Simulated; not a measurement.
## W: a failed or faulty run and its cure

System: W (8 atoms in the cell).
Method of the first run: DFT, PBEsol, plane waves, PAW.

The structure derives from an entry of the Crystallography Open Database. Text and figures count atoms from 1; the logs count them from 0 in places.

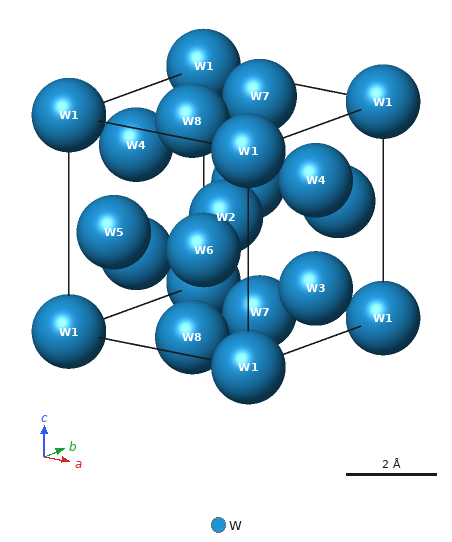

Fig. 1: The structure as given in the input (spheres-only view of the cell of the calculation, seen at an oblique angle; atoms are numbered from 1 in the order of the input).

### Input file, the first run
```yaml
crystal:
  lattice:
    - [5.0320434147, 0.0, 0.0]
    - [0.0, 5.0320434147, 0.0188701628]
    - [0.0, 0.0188701628, 5.0320434147]
  atoms:
    - { symbol: W, position: [0.0, 0.0, 0.0] }
    - { symbol: W, position: [0.5, 0.5, 0.5] }
    - { symbol: W, position: [0.0, 0.5, 0.25] }
    - { symbol: W, position: [0.0, 0.5, 0.75] }
    - { symbol: W, position: [0.25, 0.0, 0.5] }
    - { symbol: W, position: [0.75, 0.0, 0.5] }
    - { symbol: W, position: [0.5, 0.75, 0.0] }
    - { symbol: W, position: [0.5, 0.25, 0.0] }
basis:
  ecutwfc: 420
kpoints:
  mp_grid: { grid: [8, 8, 8] }
hamiltonian:
  xc: pbesol
scf:
  occupations: { method: gaussian, width: 0.15 }
  NELM: 0.3
  max_iter: 75
output:
  forces: true
  eigenvalues: true
  stress: true
```

Command:
```bash
dft run input.yaml --threads 2 --pin off --max-ram 5120MiB --backend cpu --events-out ev --progress --plain --runs-dir out
```

Hardware: 2 threads of Intel Xeon @ 2.50GHz (Skylake/Cascade Lake), 189 GiB of memory available, shared host.

### Output (the first run)
```
Error: YAML parse error: error: line 23 column 3: unknown field `NELM`, expected one of max_iter, algorithm, n_extra_bands, self_checks, convergence, lower_state_search, omitted_lower_state_checks, lower_solution_reach, mixing, occupations, eigensolver, initial_density, exx
  --> <input>:23:3
   |
21 | scf:
22 |   occupations: { method: gaussian, width: 0.15 }
23 |   NELM: 0.3
   |   ^ unknown field `NELM`, expected one of max_iter, algorithm, n_extra_bands, self_checks, convergence, lower_state_search, omitted_lower_state_checks, lower_solution_reach, mixing, occupations, eigensolver, initial_density, exx
24 |   max_iter: 75
25 | output:
   |
```

Q: What went wrong, and how is the input to be mended?

A: The input was spoiled on purpose: a keyword of another program (`scf.NELM`). The program refused the input: “YAML parse error: error: line 23 column 3: unknown field `NELM`, expected one of max_iter, algorithm, n_extra_bands, self_checks, convergence, lower_state_search, omitted_lower_state_checks, lower_solution_reach, mixing, occupations, eigensolver, initial_density, exx --> <input>:23:3 | 21 | scf: 22 | occupations: { …”

A run of the same system that converges differs from this input as follows (lines with − go, lines with + come):
```diff
-  NELM: 0.3
-  max_iter: 75
```

### Output, shortened to warnings, some set-up lines, iterations and results (the second run)
```
Basis set: ecut = 420 eV, 2517 PW (Γ), exchange–correlation on 72×72×72 points (8 copies of the dense FFT grid, shifted against one another)
Symmetry: 8 space group operations
k-points: 105 of 512
Initial density: superposition of atomic densities (neutral atoms: chi_scale 0, normalization atom), corrected by the library's trained network
[...]
SCF iter   1: F=—  HF=-82051.802153 eV  |F-HF|=—  |Δ(HF+E_count)|=         —  Δρ=5.10e-3  dr2=2.49e-2  ethr=1.77e-3  ⟨swp⟩=4.2  Hψ=26521  notcnv=0
SCF iter   2: F=—  HF=-82051.796971 eV  |F-HF|=—  |Δ(HF+E_count)|=   5.18e-3  Δρ=2.79e-3  dr2=4.88e-3  ethr=2.22e-5  ⟨swp⟩=1.5  Hψ=8361  notcnv=0
SCF iter   3: F=—  HF=-82051.795705 eV  |F-HF|=—  |Δ(HF+E_count)|=   1.27e-3  Δρ=7.65e-4  dr2=7.30e-4  ethr=4.35e-6  ⟨swp⟩=2.1  Hψ=8708  notcnv=0
SCF iter   4: F=—  HF=-82051.795562 eV  |F-HF|=—  |Δ(HF+E_count)|=   1.44e-4  Δρ=1.04e-4  dr2=5.47e-6  ethr=6.52e-7  ⟨swp⟩=2.0  Hψ=9129  notcnv=0
SCF iter   5: F=—  HF=-82051.795471 eV  |F-HF|=—  |Δ(HF+E_count)|=   9.09e-5  Δρ=1.43e-5  dr2=2.81e-7  ethr=4.88e-9  ⟨swp⟩=2.2  Hψ=11801  notcnv=0
SCF iter   6: F=-82051.795471 eV  HF=-82051.795471 eV  |F-HF|=3.35e-9  |Δ(HF+E_count)|=   2.52e-8  Δρ=1.95e-6  dr2=5.26e-9  ethr=8.93e-11  ⟨swp⟩=9.6  Hψ=27195  notcnv=0
SCF 1 converged in 6 iterations: F = -82051.795471 eV  dr2 = 5.26e-9
SCF converged after 6 iterations
Free energy (F): -82051.795471 eV
Harris-Foulkes:  -82051.795471 eV  (|F-HF|=3.35e-9)
Internal energy: -82051.771315 eV  (E = F + TS)
E sigma→0 (E₀):  -82051.783393 eV
Entropy (-TS):   -0.024156 eV (-3.019 meV/atom)
Fermi energy:    22.097054 eV
--- Per-component energies (eV) ---
  E_band       = -682.736853
  E_kinetic    = 3603.046276
  E_local      = -4897.309579  (includes V_loc(G=0)·N_el)
  E_nonlocal   = 25.526552
  E_hartree    = 1756.363113
  E_xc         = -2122.175760
  E_vxc        = -1909.596464  (∫ρ·V_xc dr)
  E_paw        = -67488.729198  (= ΣΔE_a)
  E_vpaw       = -1017.129157  (= ΣTr[D̂ρ^β])
  E_aug_tail   = -0.000539  (compensation charges beyond the density's cutoff)
  E_ewald      = -12930.266518
  E_core_change = 1.774337  (= ΣΔE_core)
  E_smearing   = -0.024156  (= −TS)
  E_closure    = -0.000000  (closes the sum)
  Σ components = -82051.795471   (vs F -82051.795471, Δ=0.00e0)
--- Forces (eV/Å), atoms counted from 1 ---
  atom   1  W      0.00000000     0.00000000     0.00000000
  atom   2  W      0.00000000     0.00000000     0.00000000
  atom   3  W      0.00000000     0.00436211     0.00028022
  atom   4  W     -0.00000000    -0.00436211    -0.00028022
  atom   5  W      0.00000000    -0.00000000    -0.00000000
  atom   6  W     -0.00000000     0.00000000     0.00000000
  atom   7  W     -0.00000000     0.00028022     0.00436211
  atom   8  W      0.00000000    -0.00028022    -0.00436211
  max |Σ_I F_I| component: 1.73e-18 eV/Å
--- Stress (GPa, compression-positive) ---
       -0.003867      -0.000000       0.000000
       -0.000000       0.009969      -0.785233
        0.000000      -0.785233       0.009969
  P = ⅓ Tr σ = 0.0054 GPa (0.054 kbar)
```

### The two runs side by side

```tsv
quantity	the first run	the second run
outcome	refused	converged
free energy per atom (eV)	–	−10256.4744
gap on the mesh (eV)	–	0.00
pressure (GPa)	–	0.01
volume per atom (Å³)	–	15.93
largest force (eV/Å)	–	0.004
SCF iterations	–	6
irreducible k-points	–	105
plane waves at Γ	–	2517
```

Notes on the second run: Spin–orbit coupling is left out, which matters for W.
